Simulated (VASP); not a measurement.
**What a change does: single-point calculation on Al3Cu2**

System: Al3Cu2 (P-3m1, 5 atoms in the cell).
Method of the first run: Kohn-Sham DFT of a periodic cell, PBEsol, VASP PAW PBE potentials, recommended, no spin polarisation (VASP 6.6.1).

The structure derives from a Materials Project entry. 

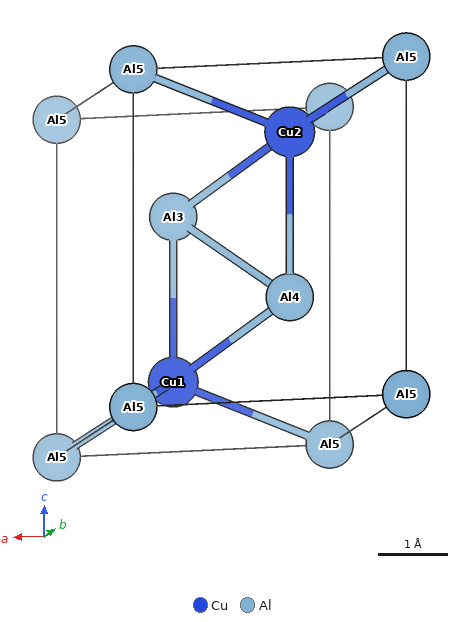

**Figure 1.** The input geometry (ball-and-stick view of the cell of the calculation, seen at an oblique angle; atoms are numbered from 1 in the order of the input). An atom can appear more than once, as a periodic image.

## INCAR, the first run
```
ALGO = Normal
EDIFF = 1E-7
ENCUT = 520
GGA = PS
ISIF = 2
ISMEAR = -1
KPAR = 2
LASPH = True
LCHARG = False
LREAL = False
LWAVE = False
NBANDS = 24
NELM = 60
PREC = Accurate
SIGMA = 0.05
```

## KPOINTS, the first run
```
k-points
0
Gamma
  8 8 6
```

## POSCAR, the first run
```
Al3Cu2
1.0
    4.0919516368      0.0000000000      0.0000000000
   -2.0459758184      3.5437340685      0.0000000000
    0.0000000000      0.0000000000      4.9927787000
Cu Al
2 3
Direct
    0.6666666667      0.3333333333      0.1604878700
    0.3333333333      0.6666666667      0.8395121300
    0.6666666667      0.3333333333      0.6500746500
    0.3333333333      0.6666666667      0.3499253500
    0.0000000000      0.0000000000      0.0000000000
```

Command:
```bash
cat potpaw_PBE.64/Cu/POTCAR potpaw_PBE.64/Al/POTCAR > POTCAR
mpirun -np 2 vasp_std > vasp.out
```

Hardware: 2 threads of Intel Xeon (Sapphire Rapids), 176 GiB of memory available, shared host.

## OSZICAR and lines of OUTCAR (the first run)
```
N       E                     dE             d eps       ncg     rms          rms(c)
DAV:   1     0.173271657548E+03    0.17327E+03   -0.12309E+04  2408   0.148E+03
DAV:   2    -0.158272103878E+02   -0.18910E+03   -0.17589E+03  2400   0.288E+02
DAV:   3    -0.263478958945E+02   -0.10521E+02   -0.99116E+01  3168   0.906E+01
DAV:   4    -0.266418425986E+02   -0.29395E+00   -0.29352E+00  3384   0.128E+01
DAV:   5    -0.266482614369E+02   -0.64188E-02   -0.64170E-02  3424   0.175E+00    0.207E+01
DAV:   6    -0.296168660348E+02   -0.29686E+01   -0.85478E+01  2848   0.259E+02    0.166E+01
DAV:   7    -0.219904711793E+02    0.76264E+01   -0.23685E+01  2928   0.109E+02    0.318E+00
DAV:   8    -0.217625595431E+02    0.22791E+00   -0.22943E+00  3960   0.321E+01    0.175E+00
DAV:   9    -0.217221560372E+02    0.40404E-01   -0.20444E-01  3800   0.955E+00    0.361E-01
DAV:  10    -0.217237015794E+02   -0.15455E-02   -0.14468E-02  3656   0.329E+00    0.369E-01
DAV:  11    -0.217214346780E+02    0.22669E-02   -0.59638E-03  3144   0.227E+00    0.652E-02
DAV:  12    -0.217214677156E+02   -0.33038E-04   -0.39260E-04  2904   0.181E-01    0.244E-02
DAV:  13    -0.217214667438E+02    0.97186E-06   -0.42899E-05  3896   0.152E-01    0.111E-02
DAV:  14    -0.217214651187E+02    0.16251E-05   -0.46316E-06  3776   0.492E-02    0.352E-03
DAV:  15    -0.217214648220E+02    0.29670E-06   -0.58811E-07  3496   0.167E-02    0.882E-04
DAV:  16    -0.217214647621E+02    0.59865E-07   -0.78506E-08  1800   0.722E-03
   1 F= -.21721465E+02 E0= -.21717134E+02  d E =-.866149E-02
[... from OUTCAR:]
  free energy    TOTEN  =       -21.72146476 eV
  energy without entropy =      -21.71280327  energy(sigma->0) =      -21.71713402
 E-fermi :   8.2896     XC(G=0): -11.0715     alpha+bet :-14.5508
  free  energy   TOTEN  =       -21.7214647621 eV
  energy  without entropy=      -21.7128032713  energy(sigma->0) =      -21.71713402
```

The input of the second run differs as follows (lines with − go, lines with + come):
```diff
-    0.6666666667      0.3333333333      0.1604878700
-    0.3333333333      0.6666666667      0.8395121300
-    0.6666666667      0.3333333333      0.6500746500
-    0.3333333333      0.6666666667      0.3499253500
-    0.0000000000      0.0000000000      0.0000000000
+    0.6697860000      0.3318200000      0.1676770000
+    0.3286120000      0.6635430000      0.8410520000
+    0.6599730000      0.3228990000      0.6548700000
+    0.3422280000      0.6633170000      0.3503880000
+    0.0181260000      0.0049460000     -0.0002010000
```

How does the second run compare with the first run?

With the same functional and potentials, the second run lies 6.0 meV per atom higher. The pressure goes from 0.48 to 0.76 GPa. The largest force goes from 0.062 to 0.583 eV/Å. The SCF takes 17 iterations against 16. The irreducible k-points go from 50 to 196. On the same kind of shared host the second run took about 3.7 times as long.

## OSZICAR and lines of OUTCAR (the second run)
```
N       E                     dE             d eps       ncg     rms          rms(c)
DAV:   1     0.173384525760E+03    0.17338E+03   -0.12216E+04  9432   0.148E+03
DAV:   2    -0.158304299966E+02   -0.18921E+03   -0.17601E+03  9448   0.286E+02
DAV:   3    -0.263135965334E+02   -0.10483E+02   -0.99409E+01 12392   0.903E+01
DAV:   4    -0.266132239932E+02   -0.29963E+00   -0.29924E+00 13208   0.130E+01
DAV:   5    -0.266191735692E+02   -0.59496E-02   -0.59490E-02 13512   0.171E+00    0.207E+01
DAV:   6    -0.295727022103E+02   -0.29535E+01   -0.85379E+01 11080   0.259E+02    0.166E+01
DAV:   7    -0.219588158793E+02    0.76139E+01   -0.23654E+01 11504   0.109E+02    0.317E+00
DAV:   8    -0.217327102142E+02    0.22611E+00   -0.22895E+00 15528   0.320E+01    0.176E+00
DAV:   9    -0.216923859282E+02    0.40324E-01   -0.20599E-01 14984   0.968E+00    0.366E-01
DAV:  10    -0.216935998849E+02   -0.12140E-02   -0.14237E-02 14464   0.361E+00    0.355E-01
DAV:  11    -0.216927980699E+02    0.80182E-03   -0.16368E-03 14720   0.168E+00    0.288E-01
DAV:  12    -0.216915858514E+02    0.12122E-02   -0.30185E-03 12752   0.171E+00    0.371E-02
DAV:  13    -0.216916192721E+02   -0.33421E-04   -0.36206E-04 10200   0.156E-01    0.714E-03
DAV:  14    -0.216916193466E+02   -0.74553E-07   -0.10641E-05 15984   0.748E-02    0.780E-03
DAV:  15    -0.216916188673E+02    0.47931E-06   -0.75745E-07 14048   0.303E-02    0.317E-03
DAV:  16    -0.216916187373E+02    0.13003E-06   -0.30303E-07  9520   0.127E-02    0.854E-04
DAV:  17    -0.216916187268E+02    0.10459E-07   -0.20835E-08  5928   0.250E-03
   1 F= -.21691619E+02 E0= -.21687071E+02  d E =-.909476E-02
[... from OUTCAR:]
  free energy    TOTEN  =       -21.69161873 eV
  energy without entropy =      -21.68252396  energy(sigma->0) =      -21.68707135
 E-fermi :   8.2790     XC(G=0): -11.0702     alpha+bet :-14.5508
  free  energy   TOTEN  =       -21.6916187268 eV
  energy  without entropy=      -21.6825239634  energy(sigma->0) =      -21.68707135
```

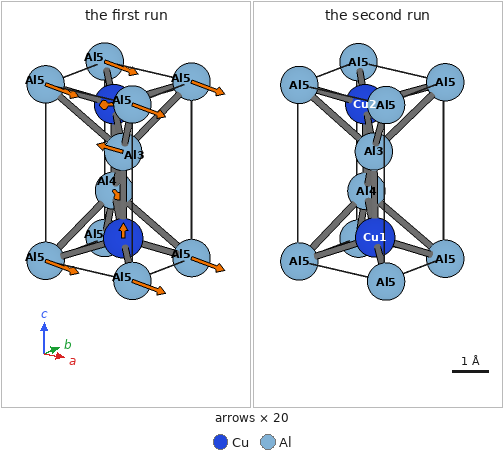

**Figure 2.** The two input geometries at one scale (ball-and-stick view of the cell of the calculation, seen slightly off an axis). The orange arrows on the first give the shifts of the atoms relative to the cell, with their mean removed, magnified 20 times. Al5 moves most: 0.053 Å. Largest moves by element: Al 0.053 Å, Cu 0.034 Å. (The mean shift of all atoms is removed.) The lattice vectors keep their values. Among the contacts that change: Al3–Al5 2.938 → 2.853 Å, Cu2–Al5 2.495 → 2.569 Å, Al3–Al4 2.798 → 2.856 Å, Cu1–Al5 2.495 → 2.536 Å.

## The two runs side by side

| quantity | the first run | the second run |
| --- | --- | --- |
| outcome | converged | converged |
| free energy per atom (eV) | −4.3443 | −4.3383 |
| energy per atom, smearing taken to zero (eV) | −4.3434 | −4.3374 |
| gap on the mesh (eV) | 0.00 | 0.00 |
| pressure (GPa) | 0.48 | 0.76 |
| largest force (eV/Å) | 0.062 | 0.583 |
| SCF iterations | 16 | 17 |
| irreducible k-points | 50 | 196 |
| plane waves at Γ | 2010 | 2010 |

Cost: of two timed runs behind this (PBEsol single point; inputs of 5 atoms), the shorter needed 46 s of wall time and the longer 2.8 min, on 2 MPI ranks of Intel Xeon Platinum 8488C (Sapphire Rapids). The machines were shared with other jobs.
